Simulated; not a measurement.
# GaSe: what the fields show

```cif
data_structure
_symmetry_space_group_name_H-M 'P 1'
_symmetry_Int_Tables_number 1
_cell_length_a 3.8160
_cell_length_b 3.8160
_cell_length_c 18.7500
_cell_angle_alpha 90.000
_cell_angle_beta 90.000
_cell_angle_gamma 120.000
_cell_volume 236.46
loop_
_atom_site_label
_atom_site_type_symbol
_atom_site_fract_x
_atom_site_fract_y
_atom_site_fract_z
_atom_site_occupancy
Ga1 Ga 0.33333 0.66667 0.18416 1
Ga2 Ga 0.66667 0.33333 0.68416 1
Ga3 Ga 0.33333 0.66667 0.31584 1
Ga4 Ga 0.66667 0.33333 0.81584 1
Se1 Se 0.33333 0.66667 0.62166 1
Se2 Se 0.66667 0.33333 0.12166 1
Se3 Se 0.33333 0.66667 0.87834 1
Se4 Se 0.66667 0.33333 0.37834 1
```

Space group P6₃/mmc; a structure taken from a database or generated by program, which may or may not match a known phase; changed on purpose from its base cell (volume × 1.03, shape and atoms relaxed).

Computed with DFT PBE, scalar-relativistic, plane waves, PAW.

Core electrons are frozen (PAW), and the valence fields are smoothed inside the atomic spheres.

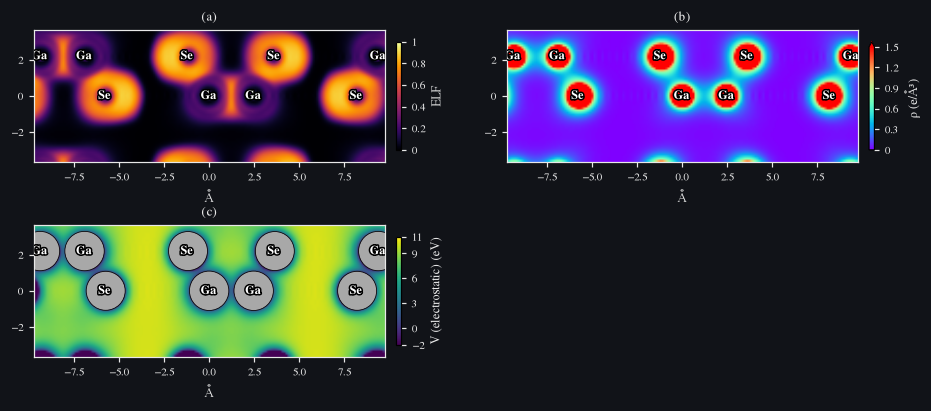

Figure 1. (a) ELF; (b) valence charge density (pseudo); (c) electrostatic potential (local pseudopotential plus Hartree) felt by an electron on the (110) plane of the conventional cell. Grey discs cover the atomic cores in the potential map.

**Describe what can be read from this map.**

- Atoms in the plane: Ga and Se.
- Ga–Ga (2.47 Å): the density is about 0.43 e/Å³ at the midpoint; the ELF peaks at about 0.70 between the atoms.
- Ga–Se (2.50 Å): the density is about 0.47 e/Å³ at the midpoint; the ELF is about 0.70 at the midpoint.
- The density dies away to nearly zero in the voids.
- The ELF also peaks beside Se, away from the bonds: lone-pair regions.
- Outside the cores the potential energy rises away from the atoms and is highest about 2.3 Å from the nearest atoms; its zero is arbitrary.

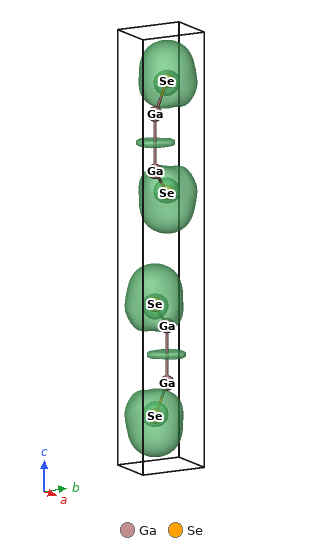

Figure 2. Isosurface of the ELF at 0.65 (green), seen slightly off an axis. Core shells and regions of very low density are left out. Sticks mark near contacts.

**Where are the electrons localised?**

The ELF exceeds this value in two regions between bonded Ga–Ga atoms (shared pairs) and four regions on Se in which the atom's valence shell and bonds are merged, counted in one cell of 8 atoms. Regions shared between cells count once.

**Metal or insulator at this level of theory?**

It is gapped, with a Kohn–Sham gap of 1.4 eV at the computed k-points, an upper bound to the gap of this method.

Timing: a run of the PBE fixed-volume relaxation behind this (8 atoms in its input) needed 4.6 min on one thread of AMD EPYC 7R43 (Zen 3), with a peak memory of 0.81 GiB. The command was `dft run input.yaml --threads 1 --pin off --max-ram 2560MiB --backend cpu --events-out ev --progress --plain --runs-dir out`. The host was shared, so the time is rough. The program was a development build.
